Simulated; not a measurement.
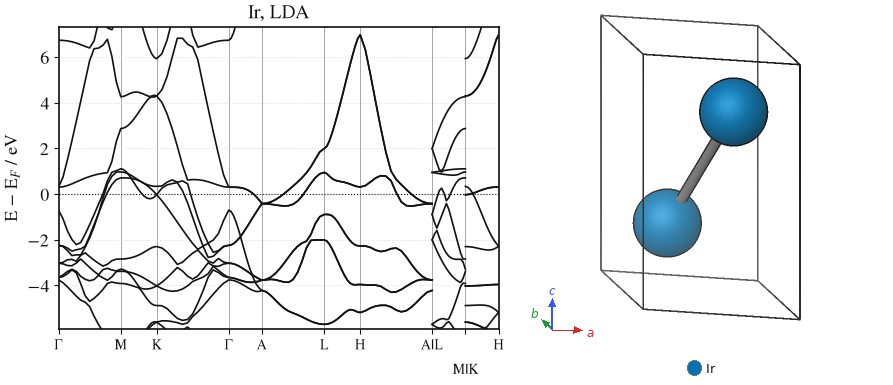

Band structure, beside the structure. Energies are counted from the Fermi level.

Input of the run:

```yaml
crystal:
  lattice:
    - [2.7513778946, 0.0, 0.0]
    - [-1.3756889473, 2.3827631521, 0.0]
    - [0.0, 0.0, 4.46229]
  atoms:
    - { symbol: Ir, position: [0.3333333333, 0.6666666667, 0.25] }
    - { symbol: Ir, position: [0.6666666667, 0.3333333333, 0.75] }
hamiltonian:
  xc: lda
  pseudopotentials: { kind: paw }
kpoints:
  mp_grid: { grid: [8, 8, 5] }
  band_path:
    path:
      - [[0.0, 0.0, 0.0], [0.5, 0.0, 0.0], [0.3333333333, 0.3333333333, 0.0], [0.0, 0.0, 0.0], [0.0, 0.0, 0.5], [0.5, 0.0, 0.5], [0.3333333333, 0.3333333333, 0.5], [0.0, 0.0, 0.5]]
      - [[0.5, 0.0, 0.5], [0.5, 0.0, 0.0]]
      - [[0.3333333333, 0.3333333333, 0.0], [0.3333333333, 0.3333333333, 0.5]]
    npoints: 14
scf:
  occupations: { method: fermi_dirac, width: 0.05 }
  n_extra_bands: 6
output:
  forces: true
  stress: true
  eigenvalues: true
  fatbands: false
  write_density: true
  write_potential: true
  elf: true
  volumetric_format: npy
```

System: hcp Ir, space group P6_3/mmc, 2 atoms in the cell.

Level of theory: LDA, built-in PAW, no spin polarisation, no spin-orbit coupling, 8×8×5 k mesh, 420 eV cutoff, Fermi-Dirac smearing of 0.05 eV.

Q: Is there a gap at the Fermi level?

A: A metal: bands cross the Fermi level along this path.

Q: Which levels at H lie nearest to the Fermi level?

A: At H the nearest levels lie 2.28 eV below and 0.31 eV above the Fermi level.

Spin-orbit coupling is left out, which matters for Ir. The PAW data sets were made with another functional. The k mesh is thin for a metal, so its Fermi level is uncertain. The cell is at −17 GPa in this functional. This isn't the form of Ir at room conditions, which is fcc. Bands are joined in order of energy, so crossings between the computed points show as kinks or gaps.

Cost: the LDA band structure behind this (2 atoms in its input) took 1.6 s of wall time on 2 threads of Arm Neoverse V1, with a peak memory of 0.3 GiB. Command: `dft run input.yaml --threads 2 --pin off --max-ram 5632MiB --backend cpu --events-out ev --progress --plain --runs-dir out`. The host was shared, so the time is rough. The program was a development build.
